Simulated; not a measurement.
Field-gradient calculation, with input and output: C$_{35}$N (part 3 of 3)

C$_{35}$N (defect cell, 36 atoms in the cell); DFT, PBE, plane waves, PAW, Ueff = 20 eV on N p, spin-polarised; cutoff 420 eV, 3×3×3 k-mesh, Fermi–Dirac smearing of 0.01 eV, collinear spins. The structure derives from an entry of the Crystallography Open Database. Some settings of this run were made unusual or wrong on purpose.

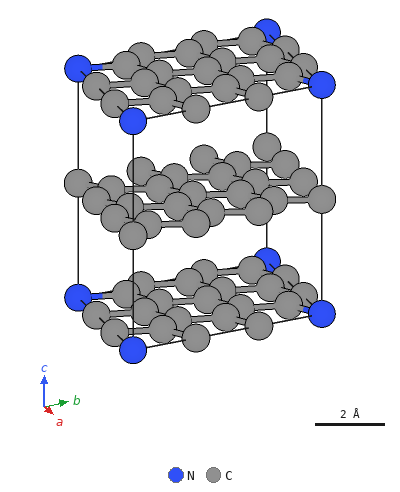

**Figure 1.** The structure as given in the input (ball-and-stick view of the cell of the calculation, seen slightly off an axis).

### Diagnosis

A setting was made wrong on purpose: an enormous or negative U (`hamiltonian.hubbard`). Such a U lies far outside the physical range. The run converged all the same; its numbers are those of the faulty input and shouldn't be used.

The run behind this (36 atoms in its input) took 2.8 min of wall time on one thread of Arm Neoverse V2. The host was shared with other jobs. The program was a development build.
